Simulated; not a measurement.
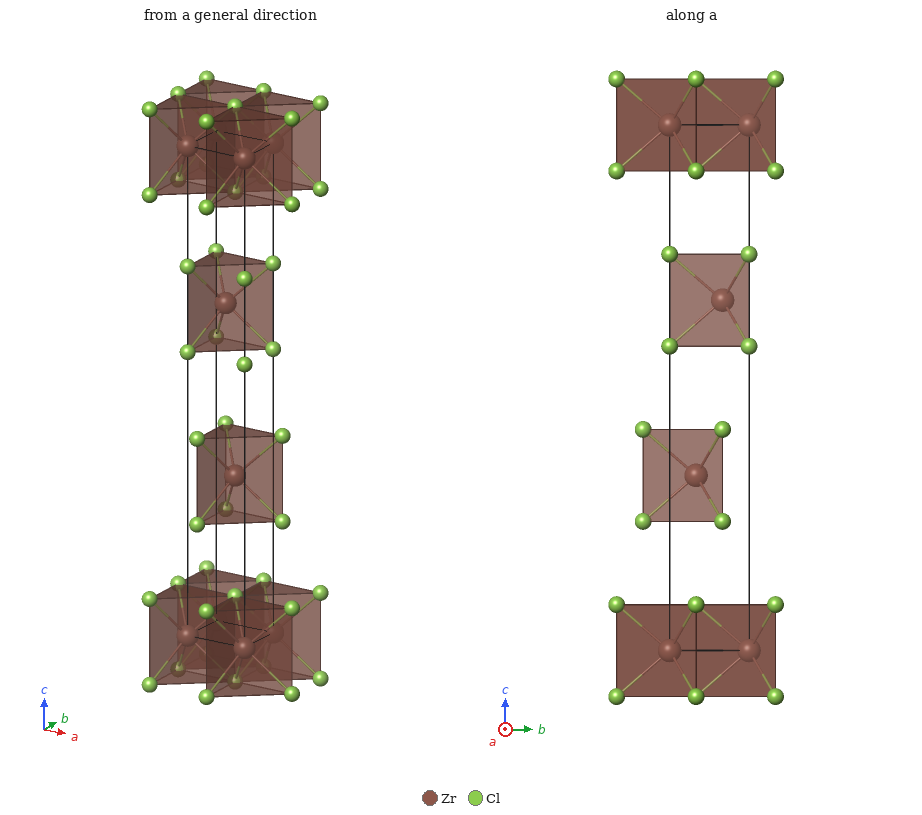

View from a general direction and along the a axis, drawn as a polyhedral model. The lines enclose the conventional unit cell; boundary atoms appear with their images. Some atoms of the next cells are drawn as well.

Pairs joined by sticks: Cl–Zr up to 3.29 Å (cut-off distances).

The composition is ZrCl2.

Q: Which atoms are bonded to Zr?

A: Six Cl in a trigonal prismatic arrangement. Some metal-metal contacts may not be counted.

Q: Describe the bonded network.

A: The contacts within bonding distance build ZrCl2 layers parallel to (001).

Q: What shapes are drawn, and how do they link up?

A: The polyhedra are ZrCl6 trigonal prisms; they share edges.

Provenance: a structure as deposited in the Crystallography Open Database. The cell was then strained or its atoms displaced on purpose. A calculation with the program used it as input.

At this level of theory the cell isn't at rest (stretched, at -6 GPa and forces up to 0.6 eV/Å), so its distances can differ from those at equilibrium, the more so the softer the solid.

Cost: the LDA single point behind this (3 atoms in its input) took 10 s of wall time on one thread (processor not recorded). The program was a development build.
